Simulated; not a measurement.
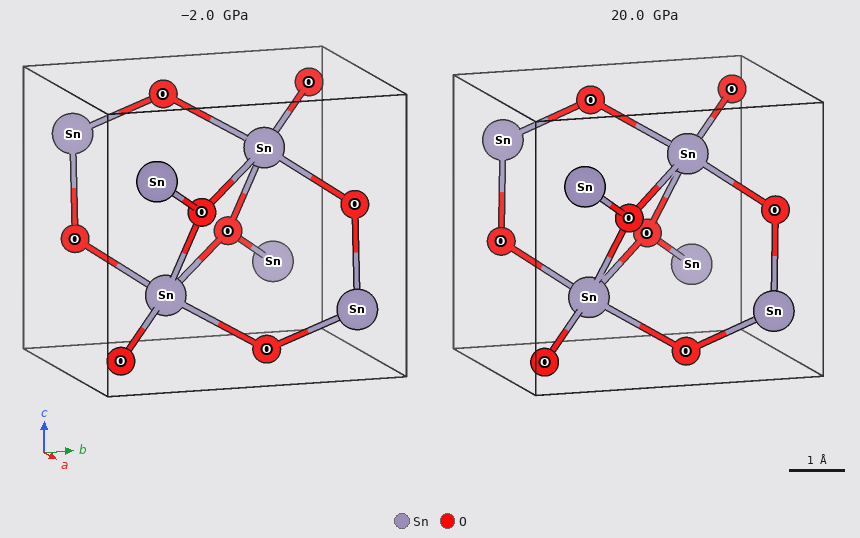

Crystalline SnO2 (set up in Pbcn), relaxed (cell and atoms) at several target pressures. The picture shows the first and the last member. A ball-and-stick model of the cell of the calculation, seen slightly off an axis.

Computed with an electronic-structure code: DFT r2SCAN, scalar-relativistic, plane waves, PAW. Set-up: plane-wave cutoff 500 eV; k-point mesh 6 × 6 × 6; occupations gaussian; smearing width 0.02 eV; no spin polarisation; cell and atoms relaxed; force threshold 0.008 eV/Å.

```csv
pressure (GPa),volume (Å³/atom),a (Å),b (Å),c (Å),band gap (eV)
−2.0,11.986,4.749,5.764,5.255,1.95
0.0,11.864,4.732,5.743,5.238,2.07
2.0,?,?,?,?,?
5.0,11.586,4.696,5.693,5.200,2.34
10.0,11.337,4.666,5.645,5.165,2.58
20.0,10.900,4.624,5.551,5.096,2.99
```

One row is withheld. What does the calculation give there?

Answer. Murnaghan's form V = V₀(1 + B′P/B₀)^(−1/B′), with V₀ = 11.864 Å³ from the row at zero pressure, fits the other rows with B₀ = 202 GPa and B′ = 3.57 (largest miss 0.002 Å³). At 2.0 GPa it gives 11.864 × (1 + 3.57 × 2.0/202)^(−1/3.57) = 11.749 Å³ per atom. The calculation gives 11.749 Å³/atom (a = 4.716 Å, b = 5.725 Å, c = 5.223 Å). The estimate is right to the digits shown. For the gap a parabola through the rows −2.0, 0.0, 5.0 gives 2.18 eV, and the calculation 2.18 eV (semilocal gaps, lower than measured ones as a rule). From the first member to the last: O–Sn 2.042 → 1.978 Å, O–Sn 2.113 → 2.061 Å, O–Sn 2.069 → 2.022 Å.

The whole series:

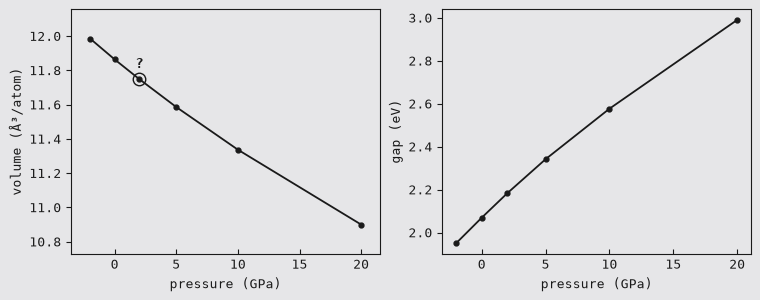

Each member starts from this one structure; whether another phase lies lower wasn't checked.

Run times: 6 of the runs behind this (inputs of 12 atoms) took 2.3 to 3.3 min of wall time each (median 3.1 min), on 2 threads of Arm Neoverse V2 or Intel Xeon Platinum 8259CL (Skylake/Cascade Lake). For example: r2SCAN cell relaxation, 2.9 min. Launch command: `dft run input.yaml --threads 2 --pin off --max-ram 5120MiB --backend cpu --events-out ev --progress --plain --runs-dir out`. The hosts were shared, so the times are rough. The program was a development build.
